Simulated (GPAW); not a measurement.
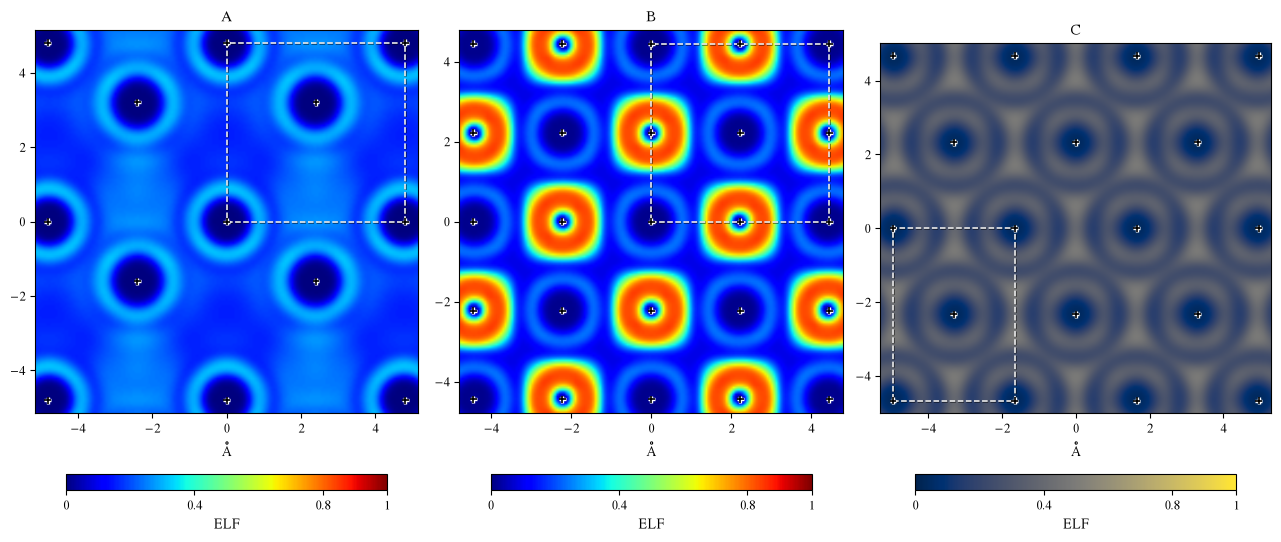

The ELF of 3 systems, each on a plane through atoms (crosses mark nuclei in the plane).

Level of theory: Kohn-Sham DFT of a periodic cell, PBEsol, PAW data sets made by gpaw-setup for the functional (GPAW).

System 1: Ta, the (11̄0) plane of the conventional cell. Space group Im-3m; computed pressure about −4 GPa in this cell.

```
CELL_PARAMETERS angstrom
3.30256 0.00000 0.00000
0.00000 3.30256 0.00000
0.00000 0.00000 3.30256
ATOMIC_POSITIONS crystal
Ta 0.00000 0.00000 0.00000
Ta 0.50000 0.50000 0.50000
```

System 2: MnO, the (010) plane of the conventional cell. Space group Fm-3m; a cell that goes back to a database of computed crystals (as listed there, or changed since), not necessarily the ambient phase; computed pressure about −6 GPa in this cell; spin-polarised.

```
Mn O
1.0
     4.44782    0.00000    0.00000
     0.00000    4.44782    0.00000
     0.00000    0.00000    4.44782
Mn O
4 4
Direct
  0.00000 0.00000 0.00000
  0.50000 0.50000 0.00000
  0.50000 0.00000 0.50000
  0.00000 0.50000 0.50000
  0.50000 0.00000 0.00000
  0.00000 0.50000 0.00000
  0.00000 0.00000 0.50000
  0.50000 0.50000 0.50000
```

System 3: AgRh, the (110) plane of the conventional cell. Space group P-6m2; a cell that goes back to a database of computed crystals (as listed there, or changed since), not necessarily the ambient phase; computed pressure about −10 GPa in this cell.

**Which map belongs to which system?**

Panel A is system 3, AgRh: the plane holds Ag and Rh. Ag–Rh (2.89 Å): the ELF is about 0.20 at the midpoint (no localised pair shows between them). Panel B is system 2, MnO: the plane holds Mn and O. Mn–O (2.22 Å): the ELF peaks at about 0.85 in the valence shell of O, 0.6 Å from its nucleus, and is about 0.15 at the midpoint: no localised pair shows between them. Panel C is system 1, Ta: the plane holds Ta. Ta–Ta (2.86 Å): the ELF is about 0.30 at the midpoint: no shared electron pair shows on this line.

Timing: 3 timed runs behind this (PBEsol single point) needed 18 to 59 s of wall time each, on one thread of Arm Neoverse V1. The hosts were shared with other jobs, which can slow a run.
